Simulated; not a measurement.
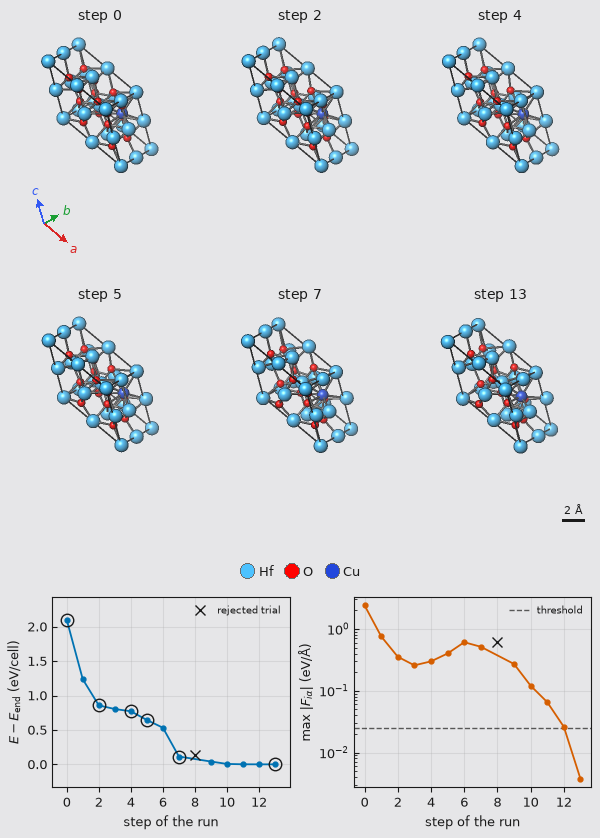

Frames of a relaxation of a defect cell of composition Hf8CuO16, marked on the history of the run. The picture is a ball-and-stick view of the cell of the calculation, seen slightly off an axis.

Case: Cu interstitial, charge +0, atoms relaxed at the host's cell.

Computed with DFT PBE, scalar-relativistic, plane waves, PAW.

Input file:
```yaml
crystal:
  lattice:
    - [7.208609557, 0.0, 0.0]
    - [0.0, -7.208609557, 0.0]
    - [-3.6043047785, 3.6043047785, -5.263967225]
  atoms:
    - { symbol: Hf, position: [0.0, 0.0, 0.5] }
    - { symbol: Hf, position: [0.0, 0.5, 0.5] }
    - { symbol: Hf, position: [0.5, 0.0, 0.5] }
    - { symbol: Hf, position: [0.5, 0.5, 0.5] }
    - { symbol: Hf, position: [0.0, 0.5, 0.0] }
    - { symbol: Hf, position: [0.0, 0.0, 0.0] }
    - { symbol: Hf, position: [0.5, 0.5, 0.0] }
    - { symbol: Hf, position: [0.5, 0.0, 0.0] }
    - { symbol: O, position: [0.6388321265, 0.9045708226, 0.2908400839] }
    - { symbol: O, position: [0.645071089, 0.398348138, 0.3180407917] }
    - { symbol: O, position: [0.1533739513, 0.9033739513, 0.3067479027] }
    - { symbol: O, position: [0.1533739513, 0.4033739513, 0.3067479027] }
    - { symbol: O, position: [0.8466260487, 0.0966260487, 0.1932520973] }
    - { symbol: O, position: [0.8484502746, 0.5891596833, 0.1902336475] }
    - { symbol: O, position: [0.3466260487, 0.0966260487, 0.1932520973] }
    - { symbol: O, position: [0.3502550496, 0.6111494085, 0.1988262882] }
    - { symbol: O, position: [0.0966260487, 0.3466260487, 0.6932520973] }
    - { symbol: O, position: [0.0851633692, 0.850103303, 0.6900062474] }
    - { symbol: O, position: [0.5966260487, 0.3466260487, 0.6932520973] }
    - { symbol: O, position: [0.600856811, 0.8527310654, 0.7040026833] }
    - { symbol: O, position: [0.8942791776, 0.1495206171, 0.7953848396] }
    - { symbol: O, position: [0.8926247953, 0.6301061797, 0.7889105632] }
    - { symbol: O, position: [0.4033739513, 0.1533739513, 0.8067479027] }
    - { symbol: O, position: [0.4033739513, 0.6533739513, 0.8067479027] }
    - { symbol: Cu, position: [0.7468628598, 0.7578876458, 0.4894758791], spin: 2.0 }
  host:
    lattice:
      - [3.6043047785, 0.0, 0.0]
      - [0.0, 3.6043047785, 0.0]
      - [0.0, 0.0, 5.263967225]
    atoms:
      - { symbol: Hf, position: [0.5, 0.5, 0.5] }
      - { symbol: Hf, position: [0.0, 0.0, 0.0] }
      - { symbol: O, position: [0.0, 0.5, 0.6932520973] }
      - { symbol: O, position: [0.5, 0.0, 0.8067479027] }
      - { symbol: O, position: [0.5, 0.0, 0.3067479027] }
      - { symbol: O, position: [0.0, 0.5, 0.1932520973] }
basis:
  ecutwfc: 420
  xc_grid: 2
kpoints:
  mp_grid: { grid: [2, 2, 2], shift: [0.0, 0.0, 0.0] }
hamiltonian:
  xc: pbe
scf:
  occupations: { method: gaussian, width: 0.01 }
output:
  forces: true
  stress: false
  eigenvalues: true
  populations: true
  charged_corrections: { defect_position: [0.75, 0.75, 0.5] }
magnetization:
  spin_polarized: true
relax:
  adjacent_minimum: "off"
  f_tol: 0.025
  max_steps: 45
```

Run as
```bash
dft run input.yaml --threads 4 --pin off --max-ram 10240MiB --backend cpu --events-out ev --progress --plain --runs-dir out
```

Describe the path.

The atom that moves furthest is O22 (0.72 Å along [−1 2 3]). By element the largest moves are O 0.72 Å, Cu 0.39 Å, Hf 0.35 Å. The lattice vectors keep their values. Near-neighbour distances that change, for instance: Hf2–O22 2.370 → 3.436 Å, Hf4–O15 2.420 → 3.304 Å, Hf7–O10 2.519 → 3.376 Å, Hf3–O23 2.420 → 3.254 Å. Near contacts open, among them: Hf2–O22 (2.37 → 3.44 Å), Hf3–O23 (2.42 → 3.25 Å), Hf4–O15 (2.42 → 3.30 Å), Hf5–O19 (2.42 → 3.19 Å). Bond angles that change, for instance: Hf8–O10–Cu25 159.7° → 131.4°, Hf2–O14–Hf7 109.5° → 136.3°, Hf5–O14–Cu25 167.5° → 140.9°. After 12 accepted moves (13 points after the start) the energy has fallen by 2.099 eV per cell of the calculation. Largest force component: 2.4 eV/Å at the start, 0.0038 eV/Å at the end. The line search rejected the trial step at point 8 of the run, counted from 0. From step 0 to 2: O20 moves most (0.25 Å), energy −1.242 eV per cell of the calculation. From step 2 to 4: O22 moves most (0.23 Å), energy −85.9 meV per cell of the calculation. From step 4 to 5: O14 moves most (0.20 Å), energy −0.126 eV per cell of the calculation. From step 5 to 7: O19 moves most (0.33 Å), energy −0.531 eV per cell of the calculation. From step 7 to 13: Cu25 moves most (0.18 Å), energy −0.114 eV per cell of the calculation.

Limits of the set-up: the periodic images lie only 7.2 Å apart, so the values are limited by the cell's size.

The PBE relaxation behind this (25 atoms in its input) needed 4.6 min (wall time) on 4 threads of Arm Neoverse V2, with a peak memory of 1.7 GiB. The machine was shared, so the time is rough. The program was a development build.
